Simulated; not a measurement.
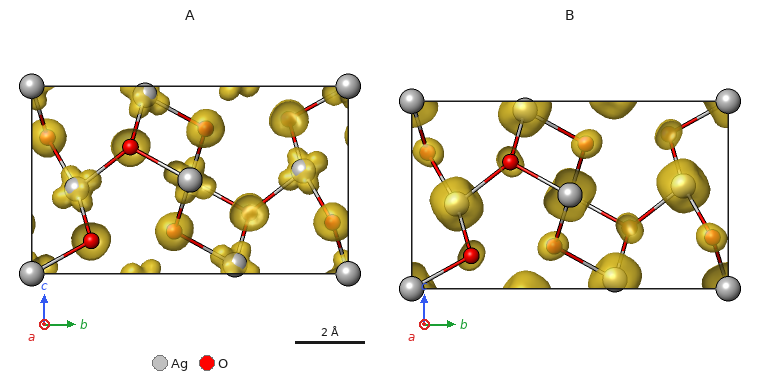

Ag3O4: densities of the states in two energy windows, as isosurfaces (each at a level of its own) in the conventional cell.

Space group P2_1/c; the calculation finds a residual pressure of about 6 GPa at this fixed cell. It comes out metallic at this level (no spin, no Hubbard term), which in such compounds can be an artefact.

Method: DFT PBE, scalar-relativistic, plane waves, PAW.

In a PAW calculation such maps are meaningful between the atoms, not at the nuclei.

The windows, about the Fermi level, are −4.9 to −2.4 eV and 0.0 to +1.2 eV. Which panel shows which?

Panel A: 0.0 to +1.2 eV, the empty states just over the Fermi level, mainly O 2p (60 %) and Ag 4d (35 %).
Panel B: −4.9 to −2.4 eV, the middle third of the occupied valence band, mainly Ag 4d (70 %) and O 2p (25 %).
The characters are Löwdin shares on a minimal set of atomic orbitals.

Run times: of two timed runs behind this (inputs of 14 atoms), the shorter took 69 s of wall time and the longer 92 s, on 4 threads of Arm Neoverse N1. The hosts were shared, and the program was a development build.
